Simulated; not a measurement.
Take the following structure.

```
Al
1.0
     2.52590    0.00000    0.00000
     0.00000    2.52590    0.00000
     0.00000    0.00000    2.52590
Al
1
Direct
  0.00000 0.00000 0.00000
```

Question: Work out the structure from the coordinates.

Answer: The element is aluminium. The symmetry is that of Pm-3m (No. 221), on a primitive cubic lattice. This arrangement goes by the name simple cubic (α-Po type). The cell holds one atom. Al is coordinated by six Al in an octahedral arrangement at 2.53 Å. The bonds build a three-dimensional framework.

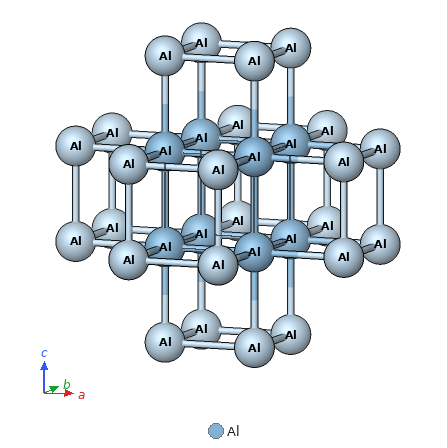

A ball-and-stick rendering, viewed slightly off an axis. Atoms at the boundary of the conventional unit cell (the box) are drawn once for each face, edge or corner they touch. Every bond is drawn to its end, so some atoms lie outside the box, in fainter colours. Colours: aluminium light blue.

Its origin is a structure listed in the Materials Project. The cell was then strained or its atoms displaced on purpose. A calculation with the program used it as input.

At this level of theory the run's own cell isn't at rest (compressed, at 19 GPa), so its distances can differ from those at equilibrium, the more so the softer the solid.

Time and hardware: a run of the PBEsol single point behind this needed 3 s of wall time on one thread of Intel Xeon at 2.7 GHz, with a peak memory of 0.34 GiB. The command was `dft run input.yaml --threads 1 --pin off --max-ram 2560MiB --backend cpu --events-out ev --progress --plain --runs-dir out`. The host was shared, and the program was a development build.
